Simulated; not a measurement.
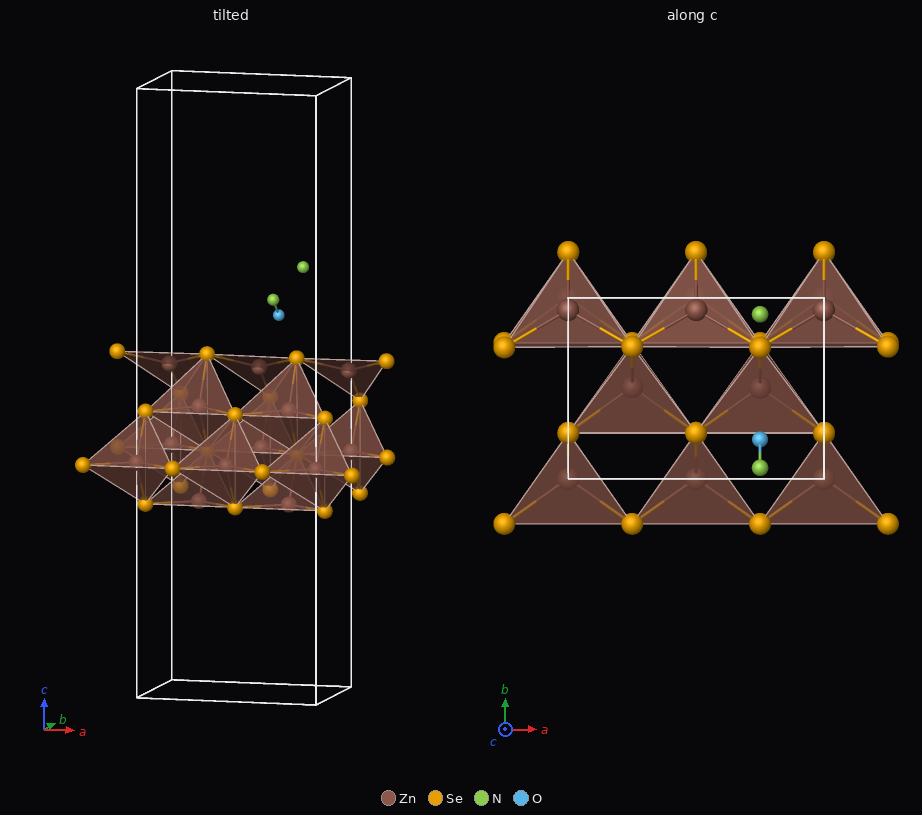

Structure drawing (polyhedral), viewed slightly off an axis and along the c axis. The frame is the simulation cell; atoms at its boundary are shown with their periodic copies. Some neighbours outside the box are added. Cell: a = 7.997 Å, b = 5.655 Å, c = 26.436 Å, α = 90.00°, β = 90.00°, γ = 90.00°.

Description:

- Chemical formula Zn8Se8N2O.
- The cell has 19 atoms, namely 8 Zn, 8 Se, 2 N, 1 O.
- Each O has one N at about 1.2 Å. N takes two kinds of site: one a cell with one N at about 1.1 Å; one a cell with one N and one O in a linear arrangement (about 1.1 Å to N, 1.2 Å to O).
- Numbers of contacts at bonding distance: Zn 3 to 4 (mean 3.5) and Se 3 to 4 (mean 3.5).

The structure comes from a structure based on an entry of the Crystallography Open Database, from which, or from its relaxed cell, a slab was cut and an adsorbate added. The atoms were relaxed in a fixed cell with DFT PBE+D3(BJ), scalar-relativistic, plane waves, PAW, but for eight held in place.

Some atoms or directions were held in place while the rest relaxed, and force components of up to 1.0 eV/Å remain.

Time and hardware: the PBE+D3(BJ) relaxation behind this (19 atoms in its input) took 27 min of wall time on 4 threads of Intel Xeon at 2.5 GHz (Skylake/Cascade Lake), with a peak memory of 2.8 GiB. The host was shared with other jobs. The program was a development build.
